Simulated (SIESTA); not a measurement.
System: BN (space group P6_3mc).

Computed with SIESTA 5.4.2: DFT in numerical atomic orbitals with pseudopotentials, no spin polarisation; energies at scaled volumes of the given cell, shape and fractions fixed, counted from the fit's minimum, third-order Birch-Murnaghan fit. All runs: no spin polarisation.

```json
{"setting": "k mesh", "value": "12×12×6"}
{"setting": "occupations", "value": "Fermi–Dirac"}
{"setting": "smearing width", "value": "0.05 eV"}
{"setting": "potentials", "value": "PseudoDojo 0.4 standard, converted to PSML, two zetas on semicore shells"}
```

Describe the result: the pressure against volume, with one curve for each functional. The cases: PBEsol; LDA.

The fitted equilibrium volumes, smallest first, are LDA 5.807, PBEsol 5.936 Å³/atom. The fitted bulk moduli, smallest first, are PBEsol 388.5, LDA 403.4 GPa. For PBEsol, the pressure falls from 24.09 GPa at volume 5.6110 Å³/atom to −22.12 GPa at 6.3273 Å³/atom, and changes sign near 5.94 Å³/atom. For LDA, the pressure falls from 14.76 GPa at volume 5.6110 Å³/atom to −29.62 GPa at 6.3273 Å³/atom, and changes sign near 5.81 Å³/atom.

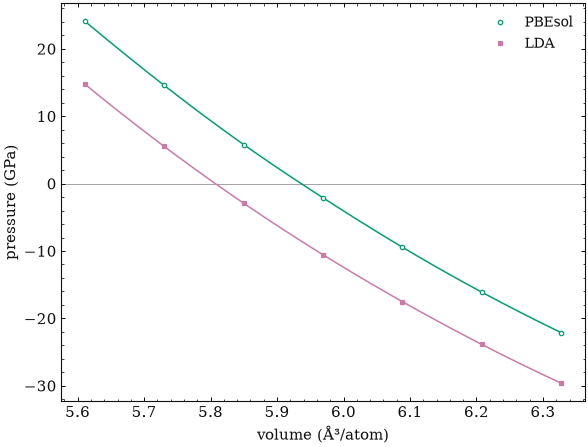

Keep in mind: mulliken charges mean little with such far-reaching orbitals; the atomic fractions, and in a volume scan the shape, are frozen while scaling, which makes layered, chain and framework solids too stiff.

Wall time of the runs with 4 atoms in the input: PBEsol single point (7 runs), 91 s to 1.8 min each; LDA single point (7 runs), 3.7 to 4.6 min each; PBEsol equation of state, 11 min; LDA equation of state, 28 min. They ran on one thread of Intel Xeon 6975P-C (Granite Rapids) or Intel Xeon Platinum 8259CL (Skylake/Cascade Lake). This isn't a like-for-like benchmark. The hosts were shared with other jobs, which can slow a run.
